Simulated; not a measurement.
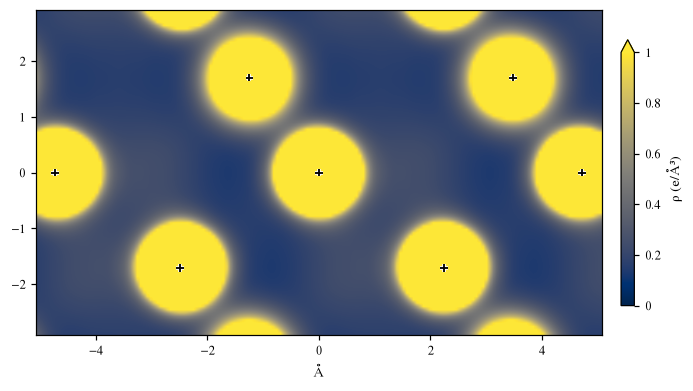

The valence pseudo-density on a plane through atoms (crosses mark nuclei in the plane).

Method: DFT PBEsol, scalar-relativistic, plane waves, PAW.

Candidates:
A. Ti2O, a = 2.95 Å, b = 2.95 Å, c = 4.72 Å, α = 90.00°, β = 90.00°, γ = 120.00°. Space group P-3m1; computed without spin polarisation.
B. NaAg2, a = 7.34 Å, b = 7.34 Å, c = 7.34 Å, α = 90.00°, β = 90.00°, γ = 90.00°. Space group Fd-3m; computed pressure about 20 GPa in this cell.
C. Cu, a = 3.56 Å, b = 3.56 Å, c = 3.56 Å, α = 90.00°, β = 90.00°, γ = 90.00°. Space group Fm-3m; computed without spin polarisation.

**Which system is this?**

Candidate A: Ti2O on the (110) plane of the conventional cell, which holds Ti and O. Ti–O (2.11 Å): ρ is about 0.46 e/Å³ halfway. Ti–Ti (2.82 Å): ρ at the midpoint is about 0.23 e/Å³.

Time and hardware: 3 timed runs behind this took 2.3 to 80 s of wall time each, on 1 to 4 threads of various Arm Neoverse and Intel Xeon processors. The hosts were shared, so the times are rough. The program was a development build.
